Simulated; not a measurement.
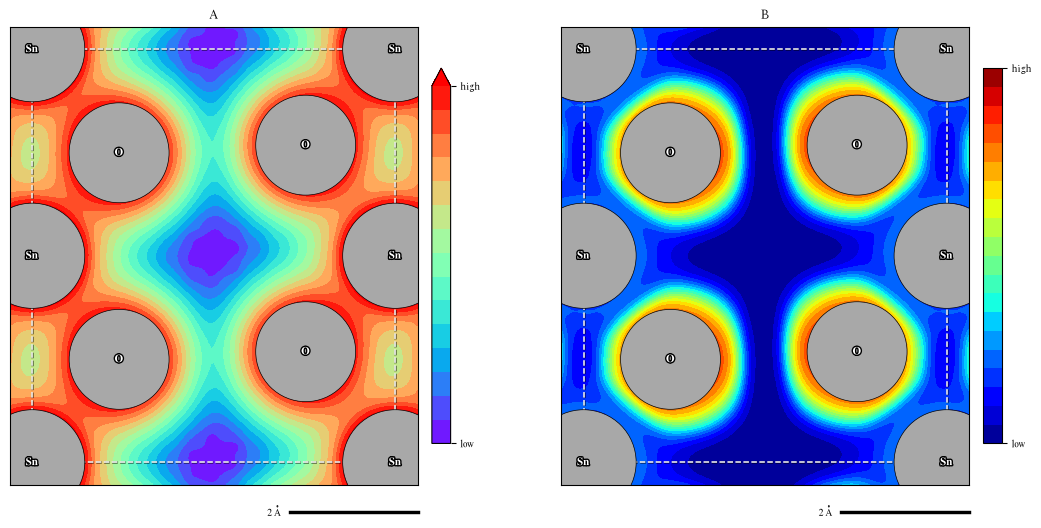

SnO$_{2}$: 2 fields on the (110) plane of the calculation cell, with unlabelled colour scales. Grey discs cover the atomic cores.

Space group Cm; a point of a scan over the structure, not its minimum; a cell that goes back to a database of computed crystals (as listed there, or changed since), not necessarily the ambient phase; not relaxed (largest force 1.1 eV/Å); PAW files of the earlier set (soft_1).

These are results of DFT PBE+D3(BJ), scalar-relativistic, plane waves, PAW, not measurements.

**Match the panels to the quantities (electron localisation function and valence pseudo-density).**

Panel A: valence pseudo-density. Panel B: electron localisation function. From the grid: Sn–O (2.06 Å): ρ at the midpoint is about 0.65 e/Å³; the ELF peaks at about 0.80 in the valence shell of O, 0.6 Å from its nucleus, and is about 0.30 at the midpoint (no shared electron pair shows on this line). Sn–O (2.11 Å): ρ at the midpoint is about 0.59 e/Å³; the ELF peaks at about 0.80 in the valence shell of O, 0.6 Å from its nucleus, and is about 0.30 at the midpoint: no shared electron pair shows on this line.

Time and hardware: a run of the PBE+D3(BJ) single point behind this (12 atoms in its input) needed 14 s (wall time) on 4 threads of Intel Xeon 6975P-C (Granite Rapids), with a peak memory of 1 GiB. The host was shared, so the time is rough. The program was a development build.
